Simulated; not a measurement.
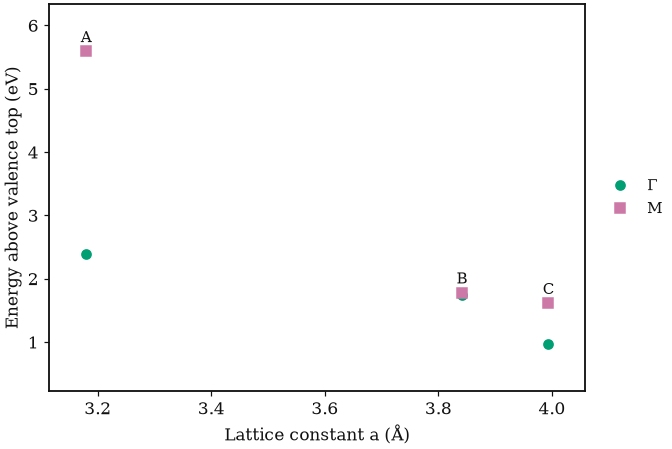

Lowest conduction level at each named k point, counted from the valence-band top at Γ, for three wurtzite crystals against the lattice constant, each in its database cell. All by the program with r2SCAN, without spin-orbit coupling, no moments; potentials: built-in PAW.

**Which letter is which compound? They are GaAs, GaN and GaP.**

A is GaN; B is GaP; C is GaAs.

**How does the value at Γ change from N to As?**

GaN 2.38, GaP 1.74 and GaAs 0.97 eV: it falls at each step to the heavier element.

```
compound  a (Å)   k mesh  Γ (eV)  M (eV)
     GaN  3.180  10×10×5    2.38    5.59
     GaP  3.842    8×8×4    1.74    1.78
    GaAs  3.994    8×8×4    0.97    1.61
```

The PAW data sets were made with another functional. LDA, GGA and most meta-GGA functionals understate gaps. The usual form of GaP is zincblende. GaAs: spin-orbit coupling is left out, which matters for As. The usual form of GaAs is zincblende. The cells are as the databases list them, so they lie at different pressures for this functional.

Run times: 3 timed runs behind this (r2SCAN band structure; inputs of 4 atoms) took 14 to 40 s of wall time each, on 2 threads of Intel Xeon at 2.5 GHz (Skylake/Cascade Lake) or Intel Xeon at 2.7 GHz. The hosts were shared, so the times are rough. The program was a development build.
